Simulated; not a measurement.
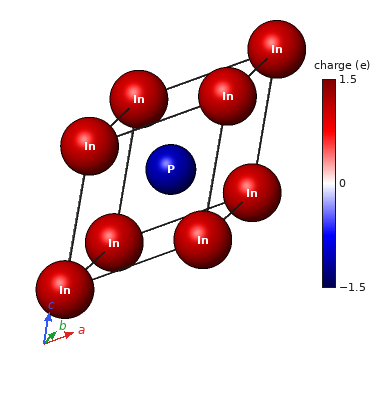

Structure drawing (spheres-only), viewed slightly off an axis. The box is the simulation cell; atoms on or close to its faces, edges and corners are drawn wherever they repeat. The atoms of this InP cell are coloured by their Bader charge.

Electronic-structure method: DFT r2SCAN, scalar-relativistic, plane waves, PAW. Parameters: a cutoff energy of 500 eV, k-point mesh 14×14×14, Gaussian smearing of 0.1 eV, no spin polarisation.

Q: Which way does the charge move?

A: Most positive: In; most negative: P. Charges: about In +1.0 e; P -1.0 e.

Origin of the cell: a structure as deposited in the Crystallography Open Database. Earlier steps of the study may have refined or changed the cell and positions. A calculation with the program used it as input.

Time and hardware: the r2SCAN single point behind this (2 atoms in its input) took 32 s of wall time on one thread of Arm Neoverse V1. The host was shared, so the time is rough. The program was a development build.
